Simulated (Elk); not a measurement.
Field-gradient calculation, with input and output: Co (part 1 of 2)

The run: field-gradient calculation of Co (P6₃/mmc, 2 atoms in the cell). Method and program: DFT, PBE, all-electron APW+lo, non-relativistic limit (speed of light scaled up), spin-polarised (Elk 11.2.3 (patched build)).

The structure derives from an entry of the Crystallography Open Database. The run did not end well. It belongs to a series of runs on one base structure; here: speed of light scaled by 1000.

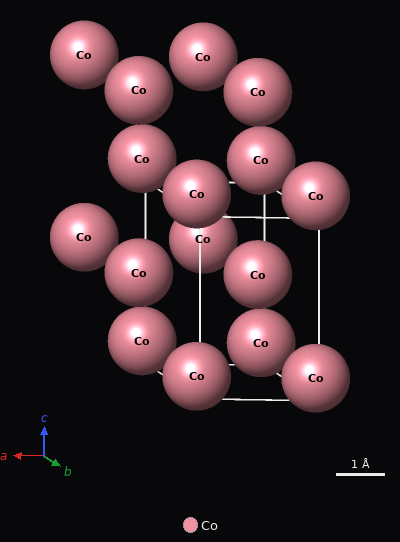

Figure 1. The input geometry (spheres-only view of the cell of the calculation, repeated 2 × 2 × 2, seen at an oblique angle). An atom can appear more than once, as a periodic image.

### Outcome

- outcome: not converged
- space group (tolerance 0.01 Å): P6₃/mmc (194)
- total energy: −2765.401058 hartree
- Fermi energy: 0.325905 hartree
- gap on the k-point mesh: none (states at the Fermi level)
- hardware: 1 thread of Arm Neoverse N1, 16 GiB of memory available, shared host
- wall time: 31 min
- peak memory: 0.1 GiB

The run did not converge. Its last values aren't those of a finished run. Warnings of the run: few empty states an atom for a second variation :    8.000000000 they are its basis, with spin, DFT+U, afieldc (12 by default), in Hartree-Fock and RDMFT; 30 and more for pressures; failed to reach self-consistency after 120 loops; core states of species 1 leak from the muffin-tin; forces or DFT+U at lmaxo under 8 : 7 silicon's forces are 2 per cent off at 6: type lmaxo 8 and lmaxapw 10; forces can be off the total's slope: 2 to 8 per cent in diamond at rgkmax 7 and under, 4e-4 Ha/bohr in iron by PBE: check them with a larger rgkmax.

### Input file (elk.in)
```
tasks
  0
  110
  115
  15

xctype
  20

rgkmax
  8.0

gmaxvr
  16.0

lmaxapw
  10

lmaxo
  7

lmaxi
  3

nrmtscf
  2.0

nempty
  8

epspot
  1e-06

epsengy
  1e-05

maxscl
  120

hmaxvr
  6.0

lradstp
  4

swidth
  0.002

solscf
  1000

reducebf
  0.5

spinpol
  .true.

tforce
  .true.

sppath
  './'

avec
  4.76022175086 0.00000000000 0.00000000000
  -2.38011087543 4.12247296398 0.00000000000
  0.00000000000 0.00000000000 7.73086957584

atoms
  1
  'Co.in'
  2
  0.333333333300 0.666666666700 0.250000000000   0.000 0.000 -0.500
  0.666666666700 0.333333333300 0.750000000000   0.000 0.000 -0.500

ngridk
  15 15 8
```

Launch command:
```bash
OMP_NUM_THREADS=1 elk
```

### Standard output
```
┌─────────────────────────────────┐
│ Elk code version 11.2.3 started │
└─────────────────────────────────┘

┌──────────────────┐
│ Current task : 0 │
└──────────────────┘

Info(findsymcrys): atomic basis shift (lattice) :
   0.000000000      0.5000000000       0.000000000
See GEOMETRY.OUT for new atomic positions

Warning(init1): few empty states an atom for a second variation :    8.000000000
 they are its basis, with spin, DFT+U, afieldc (12 by default), in Hartree-Fock and RDMFT; 30 and more for pressures

Warning(gndstate): failed to reach self-consistency after 120 loops

Warning(gndstate): core states of species 1 leak from the muffin-tin :   0.1666149677E-02

Warning(gndstate): forces or DFT+U at lmaxo under 8 : 7
 silicon's forces are 2 per cent off at 6: type lmaxo 8 and lmaxapw 10

Warning(gndstate): forces can be off the total's slope: 2 to 8 per cent in diamond at rgkmax 7
 and under, 4e-4 Ha/bohr in iron by PBE: check them with a larger rgkmax

┌────────────────────┐
│ Current task : 110 │
└────────────────────┘

Warning(init1): few empty states an atom for a second variation :    8.000000000
 they are its basis, with spin, DFT+U, afieldc (12 by default), in Hartree-Fock and RDMFT; 30 and more for pressures

Info(mossbauer):
 Mossbauer parameters written to MOSSBAUER.OUT

┌────────────────────┐
│ Current task : 115 │
└────────────────────┘

Info(writeefg): electric field gradient written to EFG.OUT

┌───────────────────┐
│ Current task : 15 │
└───────────────────┘

Warning(init1): few empty states an atom for a second variation :    8.000000000
 they are its basis, with spin, DFT+U, afieldc (12 by default), in Hartree-Fock and RDMFT; 30 and more for pressures

Info(writelsj):
 muffin-tin L, S and J expectation values written to LSJ.OUT

┌──────────────────┐
│ Elk code stopped │
└──────────────────┘
```

### INFO.OUT (set-up, first and last loops)
```
┌─────────────────────────┐
│ Elk code version 11.2.3 │
└─────────────────────────┘

All units are atomic (Hartree, Bohr, etc.)

┌─────────────────────────────────────────────────┐
│ Ground-state run starting from atomic densities │
└─────────────────────────────────────────────────┘

Lattice vectors :
   4.760221751       0.000000000       0.000000000
  -2.380110875       4.122472964       0.000000000
   0.000000000       0.000000000       7.730869576

Reciprocal lattice vectors :
   1.319935422      0.7620650714      -0.000000000
   0.000000000       1.524130143       0.000000000
   0.000000000      -0.000000000      0.8127397889

Unit cell volume      :    151.7096991
Brillouin zone volume :    1.635032004

Muffin-tin inner radius fraction :   0.1000000000E-01

Nuclei treated as point charges

Species : 1 (Co)
 parameters loaded from : Co.in
 name : cobalt
 nuclear charge    :   -27.00000000
 electronic charge :    27.00000000
 atomic mass :    107428.6517
 muffin-tin radius :    2.180000000
 number of radial points in muffin-tin :    997
 inner part over the whole radius :   0.9740448616E-02
 number on inner part of muffin-tin    :    713
 approximate nuclear radius :   0.7243775530E-04
 number of mesh points to nuclear radius :    365
 atomic positions (lattice), magnetic fields (Cartesian) :
  1 :   0.33333333  0.16666667  0.25000000    0.00000000  0.00000000 -0.50000000
  2 :  -0.33333333 -0.16666667 -0.25000000    0.00000000  0.00000000 -0.50000000

Total number of atoms per unit cell :    2
Total muffin-tin volume :    86.79367664
 ratio of muffin-tin to unit cell volume :   0.5721036765

Spin treatment :
 spin-polarised
 global magnetic field (Cartesian) :    0.000000000       0.000000000       0.000000000
 collinear magnetisation in z-direction

Number of Bravais lattice symmetries :   24
Number of crystal symmetries         :   24
Crystal has inversion symmetry
Real symmetric eigensolver will be used

k-point grid :     15    15     8
k-point offset :    0.000000000       0.000000000       0.000000000
k-point set is reduced with full crystal symmetry group
Total number of k-points :      135

Muffin-tin radius times maximum |G+k| :    8.000000000
 using average radius
Maximum |G+k| for APW functions       :    3.669724771
Maximum (1/2)|G+k|²                   :    6.733439946
Maximum |G| for potential and density :    16.00000000
Constant for pseudocharge density :    9
 order of it for each species :   16
 order of it for pair densities of each species (exact exchange by exxq0 0: 17) :   13
Radial integration step length :    4

G-vector grid sizes :     25    25    40
Number of G-vectors :    10479

Maximum angular momentum used for
 APW functions            :   10
 outer part of muffin-tin :    7
 inner part of muffin-tin :    3

Total nuclear charge    :   -54.00000000
Total core charge       :    24.00000000
Total valence charge    :    30.00000000
Total excess charge     :    0.000000000
Total electronic charge :    54.00000000

Effective Wigner radius, rₛ :   0.8753404394

Number of empty states         :     16
Total number of valence states :     64
Total number of core states    :     24

Third-order local-orbitals added for an l without core states : T
Total number of local-orbitals :     44

Exchange-correlation functional :     20     0     0
 Perdew-Burke-Ernzerhof, Phys. Rev. Lett. 77, 3865 (1996)
 gradient requirement :    1
 generalised gradient approximation (GGA)

Smearing type :    3
 Fermi-Dirac
Smearing width :   0.2000000000E-02
Effective electronic temperature (K) :    631.5500496

Mixing type :    3
 Broyden mixing, J. Phys. A: Math. Gen. 17, L317 (1984)

Kohn-Sham potential initialised from atomic data

┌──────────────────────────────┐
│ Self-consistent loop started │
└──────────────────────────────┘

┌─────────────────┐
│ Loop number : 1 │
└─────────────────┘

Energies :
 Fermi                       :     0.22924570153457
 sum of occupied eigenvalues :     -1595.4817460518
 electron kinetic            :      2760.1737488468
 core electron kinetic       :      2494.0636697258
 Coulomb                     :     -5407.8286909136
 Coulomb potential           :     -4201.1850469402
 nuclear-nuclear             :     -497.37723899579
 electron-nuclear            :     -5638.2847479283
 Hartree                     :      727.83329601050
 Madelung                    :     -3307.2361674434
 xc potential                :     -154.24389597330
 xc effective B-field        :    -0.16929795178605
 external B-field            :      0.0000000000000
 exchange                    :     -115.55184123072
 correlation                 :     -2.5504934079903
 electron entropic           :    -0.66267679396235E-03
 total energy                :     -2765.7579393823
 (external B-field energy excluded from total)

Density of states at Fermi energy :    50.19891712
 (states/Hartree/unit cell)

Estimated indirect band gap :   0.1646589503E-03
 from k-point 96 to k-point 36
Estimated direct band gap   :   0.5290203115E-02
 at k-point 9

Charges :
 core                        :    24.00000000
 valence                     :    30.00000000
 interstitial                :    2.734656077
 muffin-tins (core leakage)
  species : 1 (Co)
   atom 1                    :    25.63267196     (  0.1706693329E-02)
   atom 2                    :    25.63267196     (  0.1706693329E-02)
 total in muffin-tins        :    51.26534392
 total calculated charge     :    53.99582929
 total charge                :    54.00000000
 error                       :   0.4170710160E-02

Moments :
 interstitial                :  -0.1339343380
 muffin-tins
  species : 1 (Co)
   atom 1                    :    1.970268455
   atom 2                    :    1.970268455
 total in muffin-tins        :    3.940536910
 total moment                :    3.806602572

┌─────────────────┐
│ Loop number : 2 │
└─────────────────┘

Energies :
 Fermi                       :     0.22972468698520
 sum of occupied eigenvalues :     -1595.4689973710
 electron kinetic            :      2756.0067003917
 core electron kinetic       :      2491.8025068801
 Coulomb                     :     -5407.9370929559
 Coulomb potential           :     -4201.1250571135
 nuclear-nuclear             :     -497.37723899579
 electron-nuclear            :     -5638.5623155232
 Hartree                     :      728.00246156311
 Madelung                    :     -3307.3745643991
 xc potential                :     -150.15780394881
 xc effective B-field        :    -0.16890043651831
 external B-field            :      0.0000000000000
 exchange                    :     -115.56217937912
 correlation                 :     -2.5504988272161
 electron entropic           :    -0.66428484879754E-03
 total energy                :     -2770.0437350554
 (external B-field energy excluded from total)

Density of states at Fermi energy :    50.31389574
 (states/Hartree/unit cell)

Estimated indirect band gap :   0.1109272696E-03
 from k-point 58 to k-point 105
Estimated direct band gap   :   0.4400307900E-02
 at k-point 58

Charges :
 core                        :    24.00000000
 valence                     :    30.00000000
 interstitial                :    2.729811871
 muffin-tins (core leakage)
  species : 1 (Co)
   atom 1                    :    25.63509406     (  0.1705108156E-02)
   atom 2                    :    25.63509406     (  0.1705108156E-02)
 total in muffin-tins        :    51.27018813
 total calculated charge     :    53.99583328
 total charge                :    54.00000000
 error                       :   0.4166721649E-02

Moments :
 interstitial                :  -0.1339663524
 muffin-tins
  species : 1 (Co)
   atom 1                    :    1.967859473
   atom 2                    :    1.967859473
 total in muffin-tins        :    3.935718945
 total moment                :    3.801752593

RMS change in Kohn-Sham potential (target) :    464.8065191     (  0.1000000000E-05)
Absolute change in total energy (target)   :    4.285795673     (  0.1000000000E-04)

[... loops left out ...]

┌───────────────────┐
│ Loop number : 119 │
└───────────────────┘
```
